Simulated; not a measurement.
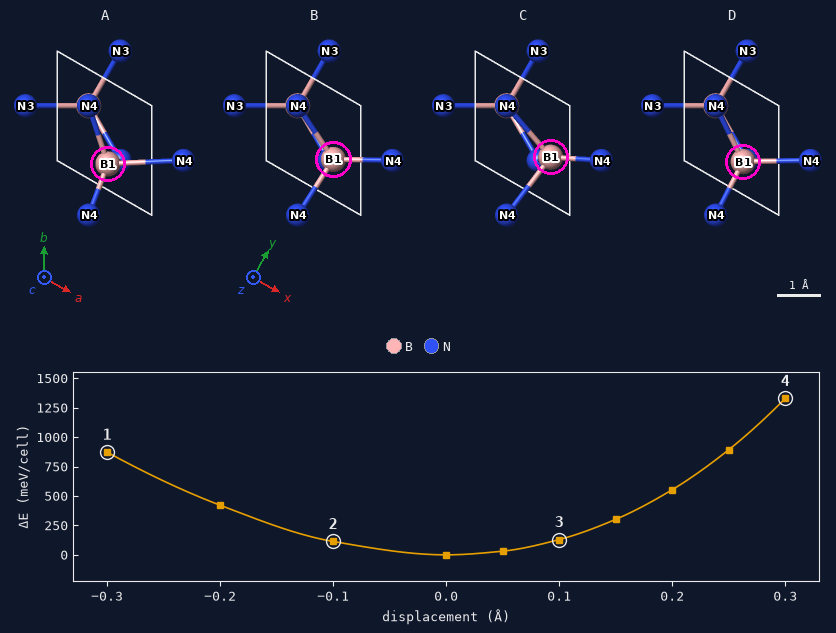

A scan of crystalline BN (P6_3mc): a B atom (one in each cell of 4 atoms) is moved along Cartesian [1 1 0], all else fixed. The frames are shuffled; the numbered points of the plot belong to them. Style: ball-and-stick. Shown: the cell of the calculation, along the c axis. The ringed atoms are those of the scanned coordinate.

These are results of DFT PBE, scalar-relativistic, plane waves, PAW, not measurements. (plane-wave cutoff 420 eV; k-point mesh 12 × 12 × 6; occupations gaussian; smearing width 0.05 eV; no spin polarisation). Energies (free energies at the smearing named) are counted from the relaxed crystal.

Match the frames to the points.

Answer. Point 1 is frame A (the displacement −0.30 Å, 873 meV/cell); 2 is frame D (the displacement −0.10 Å, 114 meV/cell); 3 is frame B (the displacement 0.10 Å, 130 meV/cell); 4 is frame C (the displacement 0.30 Å, 1330 meV/cell). Of the computed points the lowest is at the displacement 0.00 Å, 0 meV/cell. The end points stand at 873 meV/cell (−0.30 Å) and 1330 meV/cell (0.30 Å). A fit over the points gives a curvature at zero of about 24 eV/Å². The well is lopsided: at ±0.30 Å the energy is 1.5 times higher on the positive side. At the highest point the shortest interatomic distance is 1.30 Å, against 1.57 Å in the reference. The distortion takes the space group from P6_3mc to P1.

Cost: 10 of the runs behind this (PBE single point; inputs of 4 atoms) took 1.5 to 19 s of wall time each (median 13 s), on 1 to 2 threads of Arm Neoverse V1 or Intel Xeon Platinum 8259CL (Skylake/Cascade Lake). Launch command of the longest: `dft run input.yaml --threads 1 --pin off --max-ram 2560MiB --backend cpu --events-out ev --progress --plain --runs-dir out`. The hosts were shared with other jobs. The program was a development build.
